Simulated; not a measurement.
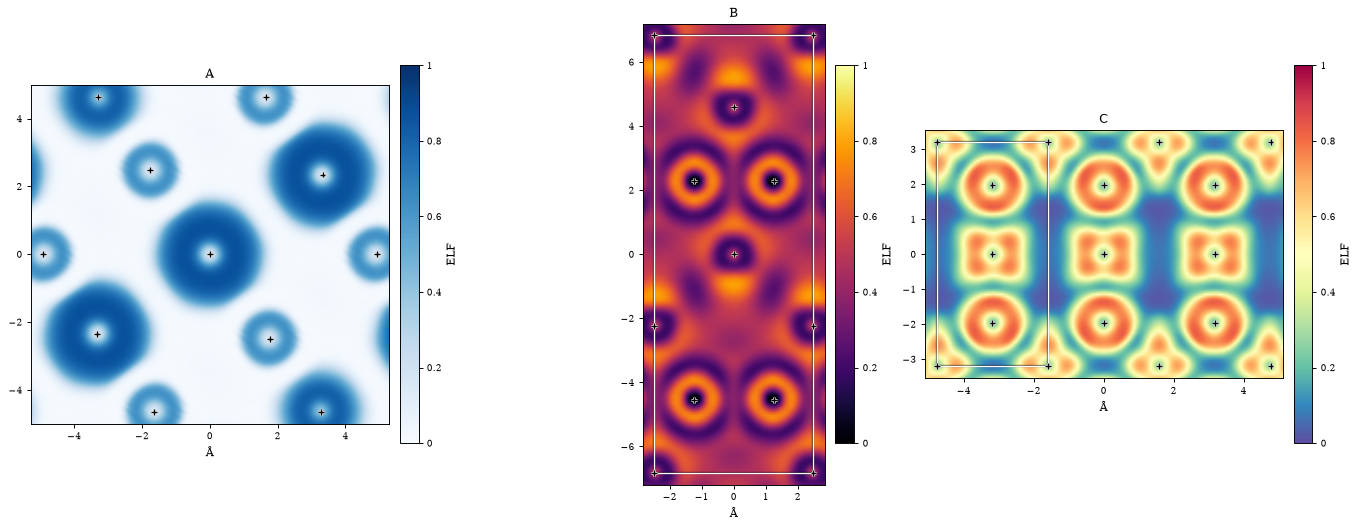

The ELF of 3 systems, each on a plane through atoms (crosses mark nuclei in the plane).

Computed with an electronic-structure code, DFT PBE, scalar-relativistic, plane waves, PAW.

System 1: IrO2, the (110) plane of the conventional cell. Space group P4₂/mnm; computed without spin polarisation.

System 2: Si3W5, the (110) plane of the conventional cell. Space group I4/mcm; a cell that goes back to a database of computed crystals (as listed there, or changed since), not necessarily the ambient phase.

System 3: Na16Cl15F (cell with a defect), the (011̄) plane of the calculation cell. 

**Match each panel to its system.**

Panel A is system 3, Na16Cl15F: the plane holds Na, F and Cl. Na–F (2.64 Å): the ELF is about 0.05 at the midpoint (an ionic contact with no shared pair). Panel B is system 2, Si3W5: the plane holds Si and W. W–W (2.49 Å): the ELF is about 0.35 at the midpoint. Panel C is system 1, IrO2: the plane holds Ir and O. Ir–O (1.98 Å): the ELF peaks at about 0.85 in the valence shell of O, 0.6 Å from its nucleus, and is about 0.20 at the midpoint: no shared electron pair shows on this line.

Wall time of the runs: PBE relaxation (32 atoms), 28 s on 8 threads; PBE cell relaxation (2 runs, 6 to 16 atoms), 50 s to 5.2 min each on 2 to 4 threads. They ran on Arm Neoverse V2 or Intel Xeon at 2.5 GHz (Skylake/Cascade Lake). This isn't a like-for-like benchmark. The hosts were shared with other jobs. The program was a development build.
